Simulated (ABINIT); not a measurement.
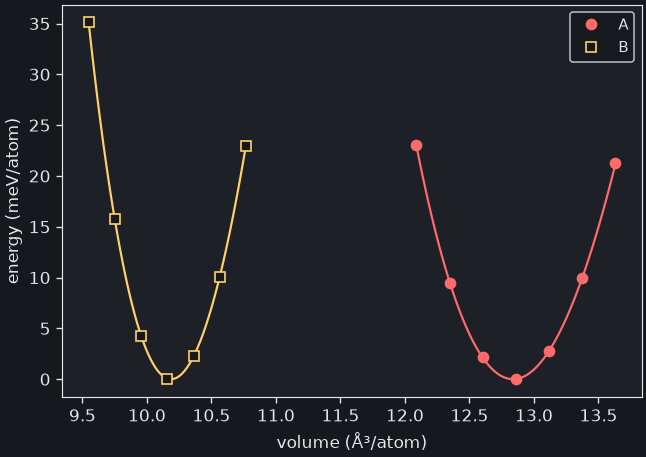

The figure compares two calculations of the energy against volume, each curve from its own zero. The first is for TiC, space group Fm-3m (No. 225).

The cell holds 2 atoms.

Method: plane-wave DFT, no spin polarisation; energies at scaled volumes of the given cell, shape and fractions fixed, counted from the fit's minimum, third-order Birch-Murnaghan fit (ABINIT 10.8.3). Level: PBE.

k mesh 11×11×11; occupations Fermi–Dirac; smearing width 0.05 eV; potentials JTH PAW PBE v2.0; wave cutoff 517 eV; program settings ecut fine grid 1034.03 eV.

In the second, Ti is replaced by Sc on all its sites, which gives ScC in the same structure. The second calculation uses k mesh 10×10×10.

**Which of A and B is the second calculation, and what did the change do?**

A. The equilibrium volume rises from 10.19 to 12.84 Å³/atom (+26 %) and the bulk modulus falls from 248 to 153 GPa (−38 %).

For both, limits of the calculation: pressures at fixed basis lie under the slope of the energies.

V0 and the bulk modulus come from third-order Birch–Murnaghan fits.

Timing: of two timed runs behind this (PBE equation of state; inputs of 2 atoms), the shorter took 85 s of wall time and the longer 1.7 min, on one thread of Arm Neoverse V1. Launch command: `abinit run.abi > log 2>&1`. The hosts were shared with other jobs, which can slow a run.
